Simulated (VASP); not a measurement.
# What a change does: geometry relaxation on GaAs

System: GaAs (P6₃mc, 4 atoms in the cell).
Method of run 1: Kohn-Sham DFT of a periodic cell, AM05, VASP PAW PBE potentials, recommended, no spin polarisation (VASP 6.6.1).

The structure derives from a Materials Project entry. 

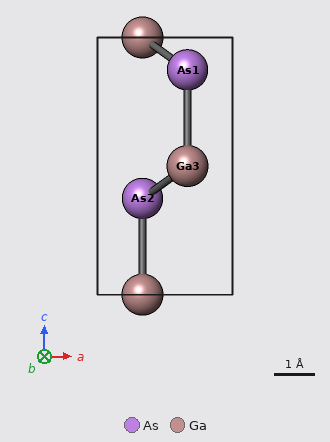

Fig. 1: The starting structure (ball-and-stick view of the cell of the calculation, along the b axis; atoms are numbered from 1 in the order of the input). Near neighbours in the crystal (not all of them lie inside the picture): As has 4 Ga at 2.45 to 2.46 Å; Ga has 4 As at 2.45 to 2.46 Å.

INCAR, run 1:
```
PREC     = Accurate       # precision mode
ENCUT    = 600            # plane-wave cutoff, eV
EDIFF    = 1E-6           # SCF threshold, eV
ISMEAR   = -1             # smearing method
SIGMA    = 0.05           # smearing width, eV
LREAL    = False          # projectors in reciprocal space
LASPH    = True           # aspherical terms in the spheres
NELM     = 100            # most SCF steps
ALGO     = Normal         # electronic algorithm
ISIF     = 3              # what is computed and relaxed
LWAVE    = False          # write WAVECAR
LCHARG   = False          # write CHGCAR
GGA      = AM             # functional
IBRION   = 2              # ionic algorithm
NSW      = 40             # ionic steps
EDIFFG   = -0.02          # ionic threshold
```

KPOINTS, run 1:
```
regular mesh
0
Gamma
  8 8 4
```

POSCAR, run 1:
```
GaAs
1.0
    3.9935904432      0.0000000000      0.0000000000
   -1.9967952216      3.4585507761      0.0000000000
    0.0000000000      0.0000000000      6.5861091900
As Ga
2 2
Direct
    0.6666666667      0.3333333333      0.8740159000
    0.3333333333      0.6666666667      0.3740159000
    0.6666666667      0.3333333333      0.4999841000
    0.3333333333      0.6666666667      0.9999841000
```

Launched with:
```bash
cat potpaw_PBE.64/As/POTCAR potpaw_PBE.64/Ga_d/POTCAR > POTCAR
mpirun -np 1 vasp_std > vasp.out
```

Hardware: 1 thread of Intel Xeon (Sapphire Rapids), 256 GiB of memory available, shared host.

OSZICAR and lines of OUTCAR (run 1):
```
N       E                     dE             d eps       ncg     rms          rms(c)
DAV:   1     0.250838304206E+03    0.25084E+03   -0.18903E+04  1320   0.251E+03
DAV:   2     0.110246950869E+02   -0.23981E+03   -0.23533E+03  1430   0.505E+02
DAV:   3    -0.166359607389E+02   -0.27661E+02   -0.27300E+02  1584   0.133E+02
DAV:   4    -0.174928359759E+02   -0.85688E+00   -0.85414E+00  1590   0.251E+01
DAV:   5    -0.175134850633E+02   -0.20649E-01   -0.20643E-01  1558   0.344E+00    0.412E+00
DAV:   6    -0.172021017900E+02    0.31138E+00   -0.60076E-01  1886   0.126E+01    0.234E+00
DAV:   7    -0.171527113553E+02    0.49390E-01   -0.27544E-01  1650   0.346E+00    0.753E-01
DAV:   8    -0.171544923632E+02   -0.17810E-02   -0.51424E-02  1570   0.320E+00    0.165E-01
DAV:   9    -0.171551902950E+02   -0.69793E-03   -0.66975E-03  1542   0.152E+00    0.624E-02
DAV:  10    -0.171553849683E+02   -0.19467E-03   -0.93301E-04  1556   0.380E-01    0.291E-02
DAV:  11    -0.171556276252E+02   -0.24266E-03   -0.55441E-04  1680   0.127E-01    0.109E-02
DAV:  12    -0.171556254463E+02    0.21789E-05   -0.93117E-06  1666   0.292E-02    0.754E-03
DAV:  13    -0.171556271036E+02   -0.16574E-05   -0.20624E-05  1246   0.313E-02    0.887E-03
DAV:  14    -0.171556263818E+02    0.72185E-06   -0.35462E-06  1272   0.152E-02
   1 F= -.17155626E+02 E0= -.17155595E+02  d E =-.171556E+02
       N       E                     dE             d eps       ncg     rms          rms(c)
DAV:   1    -0.171569143872E+02   -0.12873E-02   -0.21079E-02  1678   0.211E+00    0.209E-01
DAV:   2    -0.171560193443E+02    0.89504E-03   -0.30792E-03  1646   0.980E-01    0.102E-01
DAV:   3    -0.171557070499E+02    0.31229E-03   -0.50060E-04  1840   0.317E-01    0.219E-02
DAV:   4    -0.171556920282E+02    0.15022E-04   -0.12287E-04  1484   0.126E-01    0.639E-03
DAV:   5    -0.171556914050E+02    0.62314E-06   -0.10205E-05  1568   0.435E-02    0.246E-03
DAV:   6    -0.171556913255E+02    0.79549E-07   -0.24598E-06  1086   0.248E-02
   2 F= -.17155691E+02 E0= -.17155657E+02  d E =-.649437E-04
[... from OUTCAR:]
  free energy    TOTEN  =       -17.15569133 eV
  energy without entropy =      -17.15562231  energy(sigma->0) =      -17.15565682
 E-fermi :   4.1220     XC(G=0):  -9.5929     alpha+bet : -9.6542
  free  energy   TOTEN  =       -17.1556913255 eV
  energy  without entropy=      -17.1556223056  energy(sigma->0) =      -17.15565682
```

For run 2 the input was changed thus:
```diff
-LREAL    = False          # projectors in reciprocal space
-LASPH    = True           # aspherical terms in the spheres
-NELM     = 100            # most SCF steps
+LREAL    = F              # projectors in reciprocal space
+LASPH    = T              # aspherical terms in the spheres
+NELM     = 60             # most SCF steps
-LWAVE    = False          # write WAVECAR
-LCHARG   = False          # write CHGCAR
-GGA      = AM             # functional
+LWAVE    = F              # write WAVECAR
+LCHARG   = F              # write CHGCAR
+GGA      = 91             # functional
```

How does run 2 compare with run 1?

The total energies belong to different models, so their difference says nothing on which is more stable or more accurate. The gap on the mesh goes from 0.45 to 0.15 eV. The volume per atom goes from 22.78 to 23.73 Å³. The SCF takes 30 iterations over all geometry steps against 20.

OSZICAR and lines of OUTCAR (run 2):
```
N       E                     dE             d eps       ncg     rms          rms(c)
DAV:   1     0.252469534827E+03    0.25247E+03   -0.18929E+04  1320   0.252E+03
DAV:   2     0.118418663887E+02   -0.24063E+03   -0.23614E+03  1430   0.507E+02
DAV:   3    -0.160589587665E+02   -0.27901E+02   -0.27542E+02  1590   0.134E+02
DAV:   4    -0.169195376666E+02   -0.86058E+00   -0.85782E+00  1566   0.252E+01
DAV:   5    -0.169404829055E+02   -0.20945E-01   -0.20938E-01  1576   0.349E+00    0.413E+00
DAV:   6    -0.166254405950E+02    0.31504E+00   -0.62719E-01  1870   0.120E+01    0.236E+00
DAV:   7    -0.165793530146E+02    0.46088E-01   -0.28819E-01  1598   0.322E+00    0.792E-01
[...]
   2 F= -.16609328E+02 E0= -.16608897E+02  d E =-.293335E-01
       N       E                     dE             d eps       ncg     rms          rms(c)
DAV:   1    -0.166835459856E+02   -0.74218E-01   -0.10174E+00  1644   0.161E+01    0.154E+00
DAV:   2    -0.166292091791E+02    0.54337E-01   -0.13303E-01  1652   0.683E+00    0.714E-01
DAV:   3    -0.166147413004E+02    0.14468E-01   -0.21578E-02  1688   0.231E+00    0.142E-01
DAV:   4    -0.166134955420E+02    0.12458E-02   -0.30059E-03  1548   0.744E-01    0.404E-02
DAV:   5    -0.166134033014E+02    0.92241E-04   -0.20341E-04  1792   0.159E-01    0.123E-02
DAV:   6    -0.166133986981E+02    0.46034E-05   -0.37003E-05  1554   0.998E-02    0.601E-03
DAV:   7    -0.166133991044E+02   -0.40633E-06   -0.46194E-06  1472   0.244E-02
   3 F= -.16613399E+02 E0= -.16613106E+02  d E =-.334046E-01
[... from OUTCAR:]
  free energy    TOTEN  =       -16.61339910 eV
  energy without entropy =      -16.61281352  energy(sigma->0) =      -16.61310631
 E-fermi :   3.6214     XC(G=0):  -9.4113     alpha+bet : -9.2704
  free  energy   TOTEN  =       -16.6133991044 eV
  energy  without entropy=      -16.6128135207  energy(sigma->0) =      -16.61310631
```

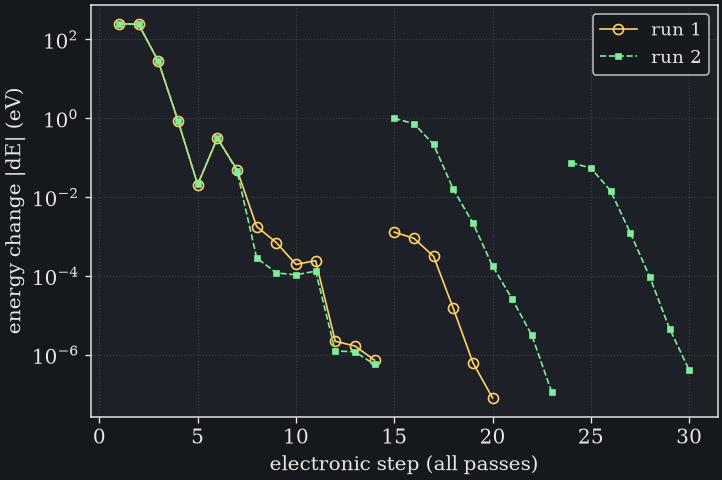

Fig. 2: Convergence of the two runs: energy change |dE| against the electronic step. A break in a curve parts two SCF passes. Run 1 takes 20 steps in all, and run 2 takes 30.

The two runs side by side:

| quantity | run 1 | run 2 |
| --- | --- | --- |
| outcome | converged | converged |
| free energy per atom (eV) | −4.2889 | −4.1533 |
| gap on the mesh (eV) | 0.45 | 0.15 |
| pressure (GPa) | −0.06 | −0.01 |
| volume per atom (Å³) | 22.78 | 23.73 |
| largest force (eV/Å) | 0.011 | 0.009 |
| SCF iterations | 20 | 30 |
| irreducible k-points | 30 | 30 |

Run times: of two timed runs behind this (inputs of 4 atoms), the shorter needed 1.7 min of wall time and the longer 2 min, on one MPI rank of Intel Xeon Platinum 8488C (Sapphire Rapids). Among them: AM05 cell relaxation, 1.7 min. The machines were shared with other jobs, which can slow a run.
